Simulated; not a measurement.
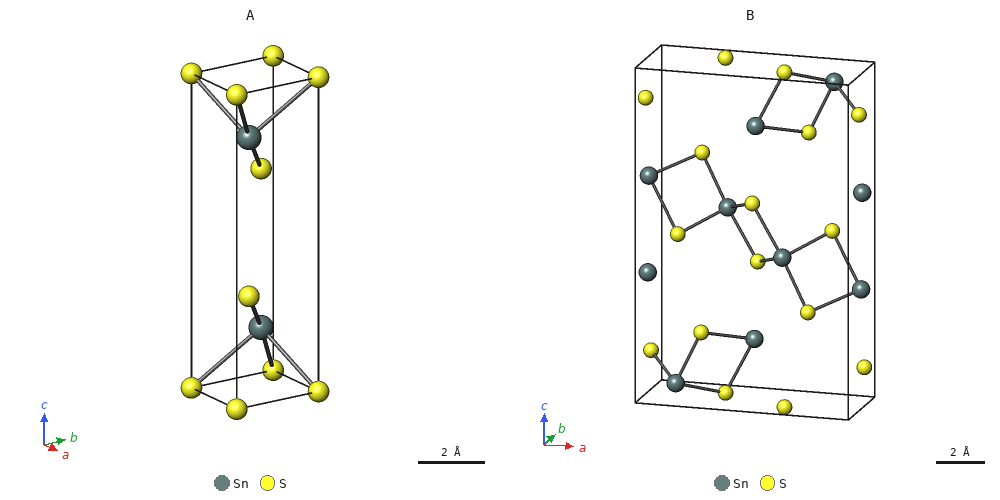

Two structures of Sn2S3, each relaxed to rest (conventional cells in solid outline, small ones repeated, not to one scale). Method: DFT PBE, scalar-relativistic, plane waves, PAW, without spin polarisation.

Which structures are these?

A: 5 atoms a cell on a primitive hexagonal lattice, P-3m1. B: 20 atoms a cell on a primitive orthorhombic lattice, Pnma.

Compare their energies: which is lower?

B is lower, by 49 meV/atom at this level of theory (energies at zero smearing). Volumes: A 25.7, B 25.6 Å³/atom.

One or both may be structure types tried for this composition rather than known phases.

Timing: of two timed runs behind this (PBE cell relaxation), the shorter took 84 s of wall time and the longer 9.2 min, on one thread of Arm Neoverse V1 or Intel Xeon Platinum 8375C (Ice Lake). Shared hosts; development build.
